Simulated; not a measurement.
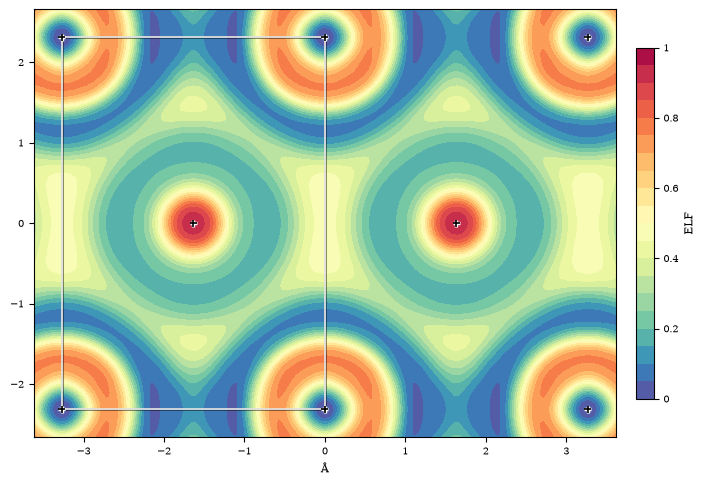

The electron localisation function on a plane through atoms (crosses mark nuclei in the plane).

The calculation used DFT r2SCAN, scalar-relativistic, plane waves, PAW.

Candidates:
A. YTe, a = 6.16 Å, b = 6.16 Å, c = 6.16 Å, α = 90.00°, β = 90.00°, γ = 90.00°. Space group Fm-3m.
B. ScCu, a = 3.27 Å, b = 3.27 Å, c = 3.27 Å, α = 90.00°, β = 90.00°, γ = 90.00°. Space group Pm-3m; changed on purpose from its base cell (volume × 1.03); computed pressure about −3 GPa in this cell; computed without spin polarisation.
C. Al$_{3}$InAs$_{4}$, a = 5.78 Å, b = 5.78 Å, c = 5.78 Å, α = 90.00°, β = 90.00°, γ = 90.00°. Space group P-43m.

Q: Which system is this?

A: Candidate B: ScCu on the (101) plane of the conventional cell, which holds Sc and Cu. Sc–Cu (2.83 Å): the ELF is about 0.25 at the midpoint; no shared electron pair shows on this line.

Wall times: r2SCAN single point (2 runs, 2 to 4 atoms), 13 to 82 s each on one thread; r2SCAN cell relaxation (8 atoms), 50 s on 2 threads. They ran on Arm Neoverse V1. The times give a sense of scale, and aren't a controlled comparison. The hosts were shared with other jobs. The program was a development build.
